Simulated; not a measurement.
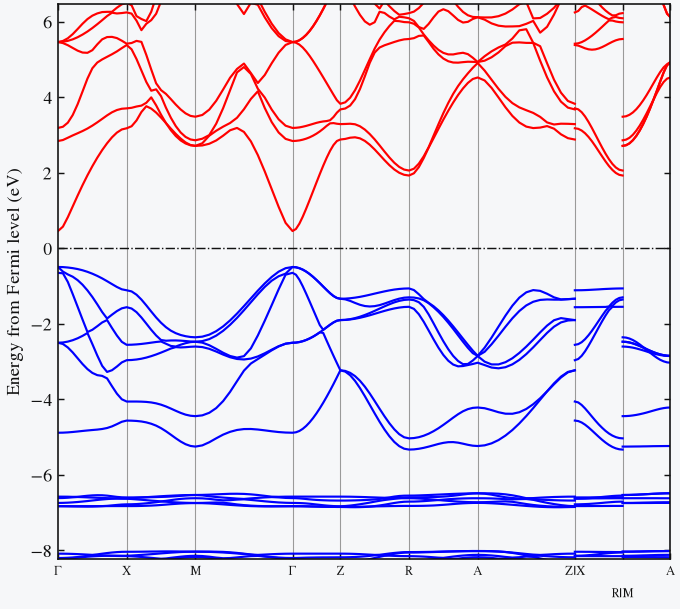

Band structure. Energies are counted from the Fermi level.

System: ZnCdSe₂, space group P-4m2, 4 atoms in the cell.

```cif
data_structure
_symmetry_space_group_name_H-M 'P-4m2'
_symmetry_Int_Tables_number 115
_cell_length_a 4.1505
_cell_length_b 4.1505
_cell_length_c 5.9620
_cell_angle_alpha 90.000
_cell_angle_beta 90.000
_cell_angle_gamma 90.000
_cell_volume 102.70
loop_
_atom_site_label
_atom_site_type_symbol
_atom_site_symmetry_multiplicity
_atom_site_Wyckoff_symbol
_atom_site_fract_x
_atom_site_fract_y
_atom_site_fract_z
_atom_site_occupancy
Cd1 Cd 1 a 0.00000 0.00000 0.00000 1
Se1 Se 2 g 0.50000 0.00000 0.27392 1
Zn1 Zn 1 c 0.50000 0.50000 0.50000 1
```

Method: RPBE, built-in PAW, no spin polarisation, no spin-orbit coupling, 5×5×4 k mesh, 420 eV cutoff.

Is there a gap? Give its size, its kind and where the band edges lie.

A semiconductor. The gap along this path is 0.95 eV and direct: both edges lie at Γ.

How many bands meet at the valence-band top?

Two bands meet at the valence-band top at Γ: it is doubly degenerate (spin aside). The next level lies only 0.16 eV lower.

How much do the top valence band and the lowest conduction band disperse along the path?

The top valence band spans 2.4 eV and the lowest conduction band 4.1 eV.

Spin-orbit coupling is left out, which matters for Se. The PAW data sets were made with another functional. LDA, GGA and most meta-GGA functionals understate gaps. The cell is at 4 GPa in this functional. The cell comes from a database of computed structures, and whether it is the stable form of this composition wasn't checked.

The RPBE band structure behind this (4 atoms in its input) needed 23 s of wall time on 2 threads of Intel Xeon Platinum 8259CL (Skylake/Cascade Lake), with a peak memory of 0.63 GiB. Command: `dft run input.yaml --threads 2 --pin off --max-ram 5632MiB --backend cpu --events-out ev --progress --plain --runs-dir out`. The host was shared with other jobs. The program was a development build.
